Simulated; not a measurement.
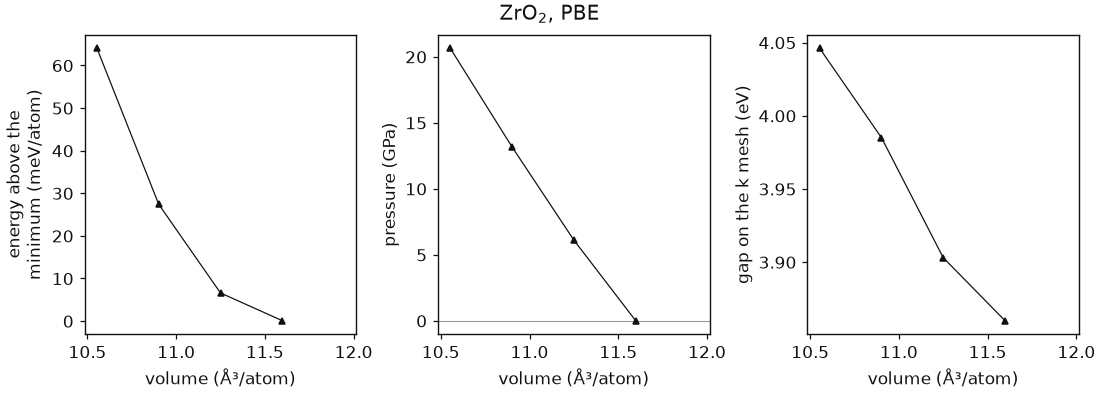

The plot gives the computed energy above the minimum, pressure and gap on the k mesh against volume for ZrO₂, space group Pca2_1 (No. 29).

Cell as given: a = 5.324 Å, b = 5.098 Å, c = 5.128 Å, α = 90.00°, β = 90.00°, γ = 90.00°; 12 atoms.

Computed with an electronic-structure code: third-order Birch-Murnaghan fit to density functional energies at scaled volumes of the given relaxed cell, shape and atoms relaxed at each volume; energies count from the fitted minimum; plane waves with PAW datasets, Γ-centred k mesh. Level: PBE, no spin polarisation.

- wave cutoff: 420 eV
- k mesh: 4×6×6
- occupations: Gaussian
- smearing width: 0.02 eV

The point at volume 11.946 Å³/atom is left out of the plot. What does the calculation give there?

```csv
volume (Å³/atom),energy above the minimum (meV/atom),pressure (GPa),gap on the k mesh (eV)
11.946,5.4,-4.49,3.889
```

Time and hardware: 5 of the runs behind this (inputs of 12 atoms) took 2.3 to 3.4 min of wall time each (median 2.5 min), on 2 threads of Intel Xeon Platinum 8259CL (Skylake/Cascade Lake). The hosts were shared, and the program was a development build.
